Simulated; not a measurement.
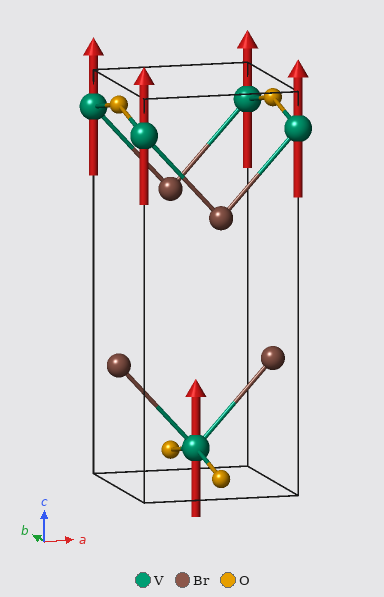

Ball-and-stick drawing of the structure, looking slightly off an axis. The lines enclose the simulation cell; boundary atoms appear with their images. Arrows are the site magnetic moments above 0.25 μB (those induced on non-metal atoms are left out); longer means larger, and red and blue are up and down (without spin-orbit coupling the axis itself is arbitrary).

This is the state reached for VBrO. Calculation details: DFT PBEsol, scalar-relativistic, plane waves, PAW; wavefunction cutoff 420 eV, a 10×10×4 k-point grid, Gaussian smearing of 0.1 eV, collinear spins.

**Classify the order and state the moments.**

Ferromagnetic (within this cell). Site moments: 2 V +1.5 μB. The net spin moment of the whole cell is 4.0 μB, including what lies between the atoms and on sites without an arrow.

Provenance: a structure based on an entry of the Crystallography Open Database. It was relaxed at fixed volume with the program, DFT PBEsol, scalar-relativistic, plane waves, PAW.

Timing: the PBEsol fixed-volume relaxation behind this (6 atoms in its input) took 5.8 min of wall time on one thread of Arm Neoverse V1, with a peak memory of 0.81 GiB. The host was shared, and the program was a development build.
